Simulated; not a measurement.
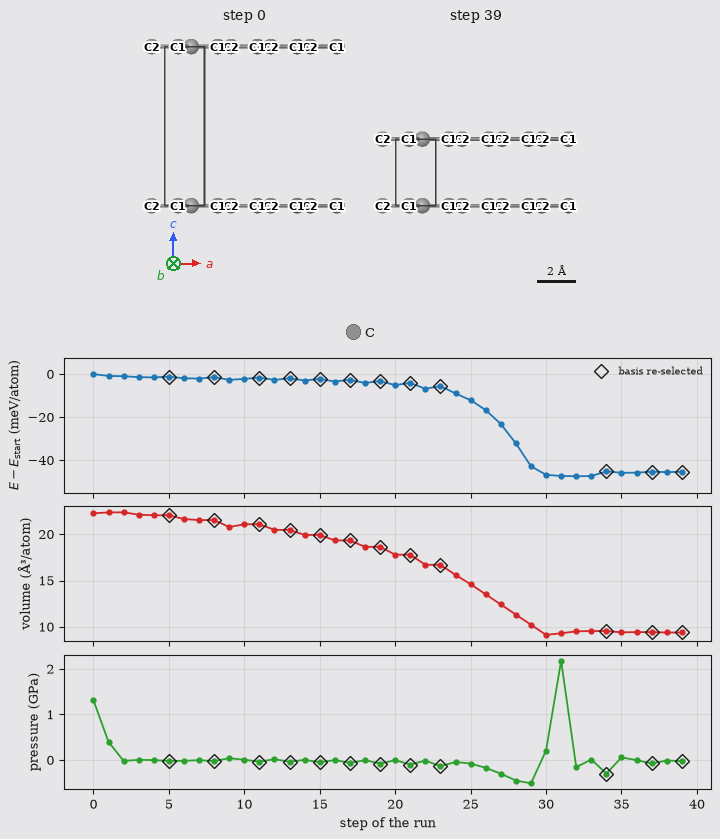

First and last geometry of a relaxation of solid C (set up in P6/mmm), with the history of the run. The picture is a ball-and-stick view of the cell of the calculation, repeated 4 × 1 × 1 with one cell outlined, seen along the b axis.

Theory: DFT PBE+D3(BJ), scalar-relativistic, plane waves, PAW.

The input:
```yaml
crystal:
  lattice:
    - [2.4561701622, 0.0, 0.0]
    - [-1.2280850811, 2.1271057565, 0.0]
    - [0.0, 0.0, 8.52380336]
  atoms:
    - { symbol: C, position: [0.33333333, 0.66666667, 0.0] }
    - { symbol: C, position: [0.66666667, 0.33333333, 0.0] }
basis:
  ecutwfc: 420
kpoints:
  mp_grid: { grid: [18, 18, 6] }
hamiltonian:
  xc: pbe
  dispersion: d3bj
scf:
  occupations: { method: gaussian, width: 0.1 }
output:
  forces: true
  stress: true
  eigenvalues: true
  write_density: true
  write_potential: true
  elf: true
  volumetric_format: npy
relax:
  adjacent_minimum: "off"
  f_tol: 0.005
  max_steps: 80
  cell: { stress_tol: 0.05 }
```

Run as
```bash
dft run input.yaml --threads 4 --pin off --max-ram 8192MiB --backend cpu --events-out ev --progress --plain --runs-dir out
```

Did the run converge, and what did it change?

Answer. It converged. No atom moves by more than 0.005 Å relative to the cell. The volume changes by −57.9 %, with a = b 2.456 → 2.465 Å (+0.3 %), c 8.524 → 3.567 Å (−58.1 %). Near-neighbour distances that change, for instance: C1–C2 1.418 → 1.423 Å. The space group stays P6/mmm (No. 191). After 27 accepted moves (39 points after the start) the energy has fallen by 45.4 meV per atom. All forces vanish by symmetry, so only the cell relaxes. The pressure goes from 1.31 to −0.02 GPa. At 12 points the geometry stayed and the basis and grid were re-selected for the new cell (energy shift of 2.2 meV per atom at most each time).

Run time: a run of the PBE+D3(BJ) cell relaxation behind this (2 atoms in its input) needed 27 s of wall time on 4 threads of AMD EPYC 7B13 (Zen 3), with a peak memory of 0.42 GiB. The host was shared with other jobs. The program was a development build.
